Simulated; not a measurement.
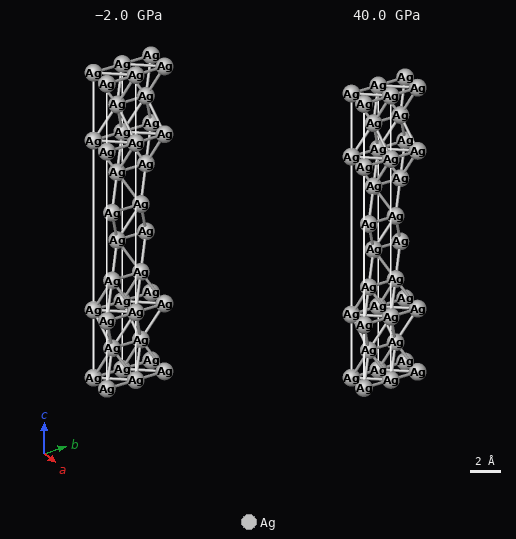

A crystal of Ag (set up in R-3m), relaxed (cell and atoms) at several target pressures. The picture shows the first and the last member. The picture is a ball-and-stick view of the conventional cell (3 times the calculation's cell), repeated 1 × 2 × 1 with one cell outlined, seen slightly off an axis. Lengths and directions refer to the drawn axes.

Computed with an electronic-structure code: DFT PBEsol, scalar-relativistic, plane waves, PAW. Settings: plane-wave cutoff 420 eV; k-point mesh 18 × 18 × 18; occupations gaussian; smearing width 0.1 eV; no spin polarisation; cell and atoms relaxed; force threshold 0.008 eV/Å.

```tsv
pressure (GPa)	volume (Å³/atom)	a (Å)	c (Å)
−2.0	16.977	2.886	21.186
0.0	16.677	2.869	21.059
2.0	?	?	?
5.0	16.055	2.833	20.794
10.0	15.556	2.803	20.576
20.0	14.783	2.756	20.230
40.0	13.717	2.687	19.739
```

> Estimate the missing row from the others, and compare with the calculation.

Murnaghan's form V = V₀(1 + B′P/B₀)^(−1/B′), with V₀ = 16.677 Å³ from the row at zero pressure, fits the other rows with B₀ = 120 GPa and B′ = 5.09 (largest miss 0.007 Å³). At 2.0 GPa it gives 16.677 × (1 + 5.09 × 2.0/120)^(−1/5.09) = 16.412 Å³ per atom. The calculation gives 16.410 Å³/atom (a = 2.853 Å, c = 20.947 Å). The estimate is 0.002 Å³/atom too high. From the first member to the last: Ag–Ag 2.886 → 2.687 Å.

The whole series:

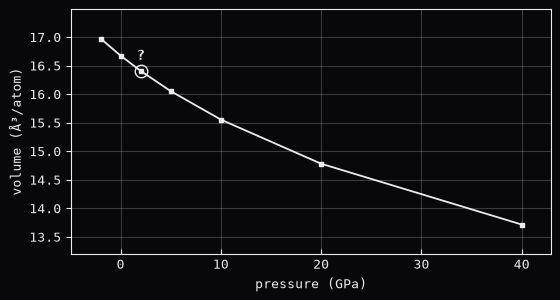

Whether another phase lies lower wasn't checked.

Time and hardware: 7 of the runs behind this (inputs of 3 atoms) took 47 s to 11 min of wall time each (median 54 s), on one thread of AMD EPYC 9R45 (Zen 5) or Intel Xeon at 2.5 GHz (Skylake/Cascade Lake). Among them: PBEsol cell relaxation, 11 min. Launch command: `dft run input.yaml --threads 1 --pin off --max-ram 2560MiB --backend cpu --events-out ev --progress --plain --runs-dir out`. The hosts were shared with other jobs. The program was a development build.
